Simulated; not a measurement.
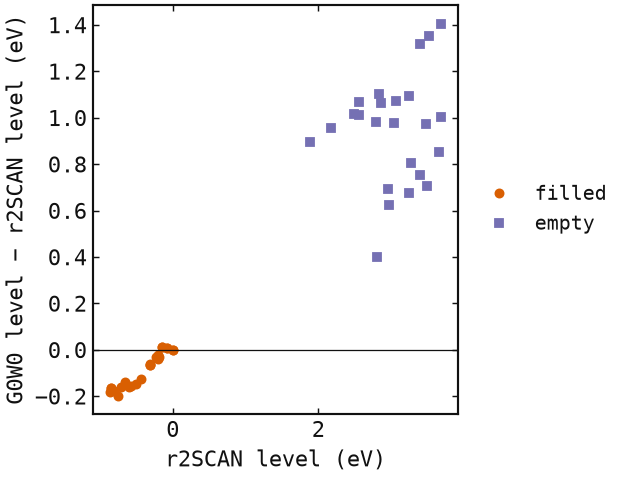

Change of each level from r2SCAN to G0W0 against its r2SCAN energy, both sets counted from their own valence top.

System: Ca₂AsI, space group R-3m (No. 166), 4 atoms in the primitive cell, relaxed with r2SCAN; a = 4.383 Å, c = 22.372 Å (hexagonal axes). Starting point: r2SCAN, built-in PAW set, no spin polarisation, no spin-orbit coupling, 4×4×4 k mesh, 500 eV cutoff, fixed occupations. Many-body step: G0W0 with empty bands 201, screening cutoff 80 eV and frequency treatment contour deformation.

By how much does the gap open?

Answer. Over the k points that were corrected, the smallest gap goes from 1.88 eV in r2SCAN (Γ to F) to 2.78 eV in G0W0 (Γ to F), a change of +0.90 eV (+48 %).

What are the quasiparticle weights at the band edges?

Answer. The quasiparticle weight (renormalisation factor) lies between 0.76 and 0.81 for the top filled and first empty levels.

Is the correction a rigid shift of the empty levels?

Answer. Counted from the valence top, the lowest empty level moves by +0.90 eV at F, +0.40 eV at Γ and +1.06 eV at L; over the 12 points that were corrected the shifts run from +0.40 to +1.11 eV: a spread of 0.71 eV on a mean of 0.91 eV, so one scissor shift doesn't describe this level. Only two empty levels a point were corrected, so a higher one could drop under them. The top filled level also moves against the valence top, by −0.15 eV at (0.00, 0.25, −0.50).

| k point | r2SCAN direct gap (eV) | G0W0 direct gap (eV) |
| --- | --- | --- |
| F | 2.19 | 3.15 |
| Γ | 2.81 | 3.21 |
| L | 2.87 | 4.00 |

Spin-orbit coupling is left out, which matters for I and As. The k mesh is thin for GW. The PAW data sets were made with another functional. Bands, cutoffs and mesh are finite, so these values aren't at the basis limit.

Run time: the run behind this (4 atoms in its input) took 4.2 min of wall time on 2 threads of Arm Neoverse V1, with a peak memory of 1.3 GiB. Command: `dft run input.yaml --threads 2 --pin off --max-ram 3686MiB --backend cpu --events-out ev --progress --plain --runs-dir out`. The host was shared, and the program was a development build.
